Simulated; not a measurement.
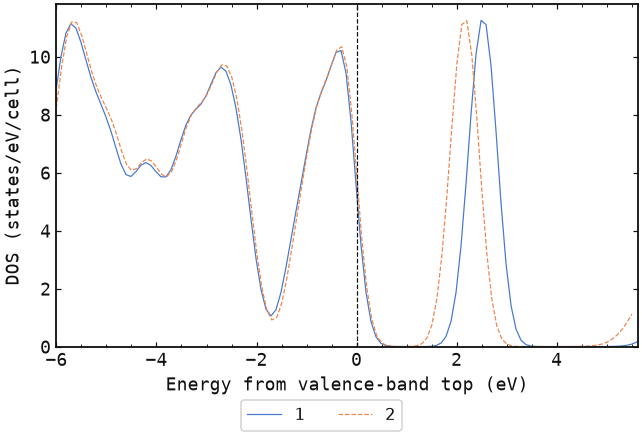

Total densities of states of IrCl$_{3}$, space group C2/m (No. 12), 8 atoms in the primitive cell, relaxed with r2SCAN+rVV10 (a = 6.03 Å, b = 6.03 Å, c = 5.94 Å, α = 99.24°, β = 99.24°, γ = 120.03°), by two methods on the same cell. The DOS curves are built from the levels of the k mesh with Gaussians 0.55 eV wide, which also blur the band edges; ripples of that width can come from the mesh. Each is counted from its own valence-band top.

Q: Which curve is which? The methods: r2SCAN, PBE.

A: 1 is r2SCAN; 2 is PBE. r2SCAN gives a gap of 2.18 eV and PBE gives a gap of 1.81 eV.

Settings. r2SCAN: built-in PAW set, no spin polarisation, no spin-orbit coupling, 6×6×4 k mesh, 500 eV cutoff, fixed occupations. PBE: built-in PAW set, no spin polarisation, no spin-orbit coupling, 6×6×4 k mesh, 420 eV cutoff, Fermi-Dirac smearing of 0.02 eV.

Gaps are the smallest over all k points computed. Spin-orbit coupling is left out, which matters for Ir. LDA, GGA and most meta-GGA functionals understate gaps. The cell comes from a database of computed structures, and whether it is the stable form of this composition wasn't checked. r2SCAN: the PAW data sets were made with another functional.

Wall times with 8 atoms in the input: PBE band structure, 11 s; r2SCAN single point, 15 s. They ran on 4 threads of Intel Xeon Platinum 8259CL (Skylake/Cascade Lake). Launch command: `dft run input.yaml --threads 4 --pin off --max-ram 7372MiB --backend cpu --events-out ev --progress --plain --runs-dir out`. This isn't a like-for-like benchmark. The hosts were shared, and the program was a development build.
